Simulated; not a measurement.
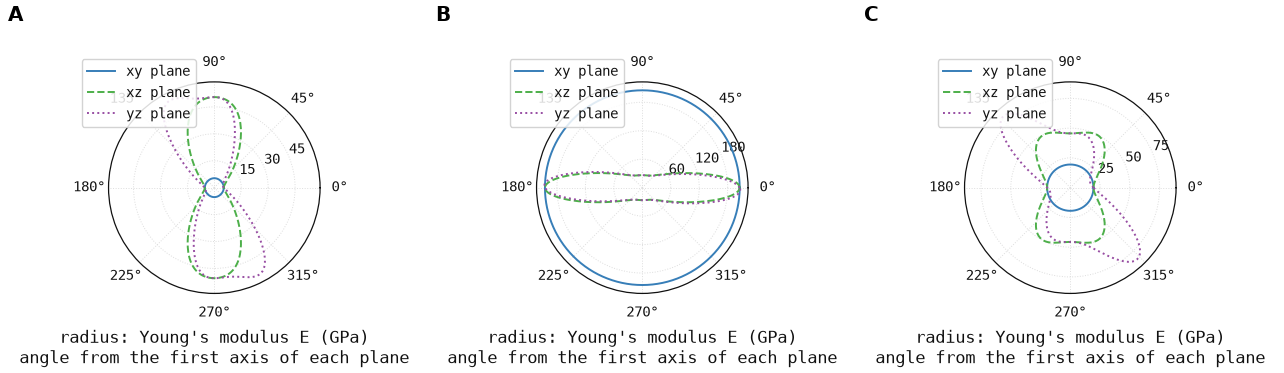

Each panel shows the Young's modulus as a function of direction in the xy, xz and yz planes for one of these solids: MoS₂, R3m (No. 160), 17.7 Å³/atom; Se, P3_121 (No. 152), 27.3 Å³/atom; Te, P3_121 (No. 152), 33.9 Å³/atom.

Method: plane-wave DFT, no spin polarisation; elastic constants in Voigt order on the axes of the given cell. Level: PBEsol.

Which panel belongs to which solid?

Answer. A is Se (E along x, y, z: 5.27, 5.27, 50.5 GPa); B is MoS₂ (E along x, y, z: 205, 205, 26.4 GPa); C is Te (E along x, y, z: 19.5, 19.5, 45.6 GPa).

Timing: 3 timed runs behind this (PBEsol elastic-constant) took 98 s to 3.4 min of wall time each, on 2 threads of various AMD EPYC and Arm Neoverse processors. Shared hosts; development build.
